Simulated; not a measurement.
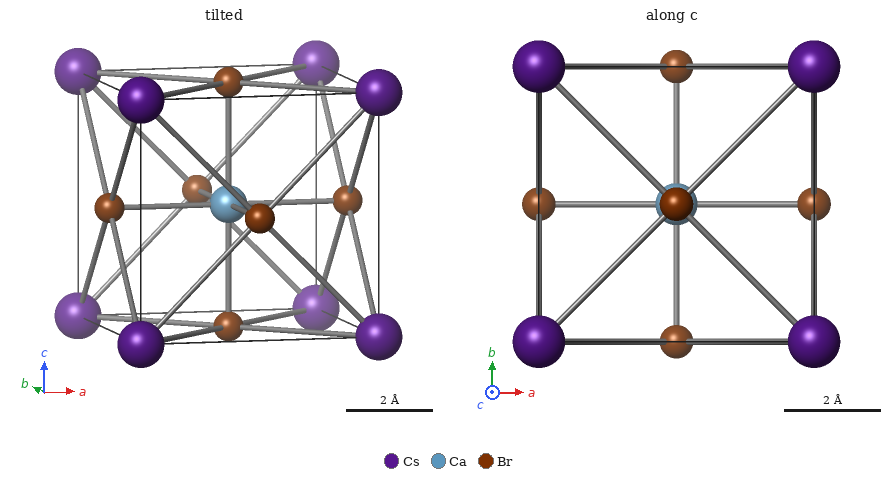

Ball-and-stick drawing of the structure, looking slightly off an axis and along the c axis. One conventional unit cell is framed, with atoms on its boundary repeated.

CsCaBr$_{3}$, space group Pm-3m (No. 221), a = 5.77 Å, b = 5.77 Å, c = 5.77 Å, α = 90.00°, β = 90.00°, γ = 90.00°.

Method used: DFT PBE, scalar-relativistic, plane waves, PAW. It ran with plane-wave cutoff 420 eV, a 4×4×4 mesh of k-points, Gaussian smearing of 0.02 eV, no spin polarisation.

Q: Is it conducting or gapped at this level?

A: An insulator at this level, with a gap of 4.39 eV on the k-mesh (the true edges may lie between mesh points, so the gap can be somewhat smaller).

Provenance: a structure listed in the Materials Project. This is the structure after a relaxation with the program, DFT PBE, scalar-relativistic, plane waves, PAW.

Cost: the PBE cell relaxation behind this (5 atoms in its input) needed 5.1 s on one thread of AMD EPYC 9R45 (Zen 5), with a peak memory of 0.49 GiB. The host was shared, and the program was a development build.
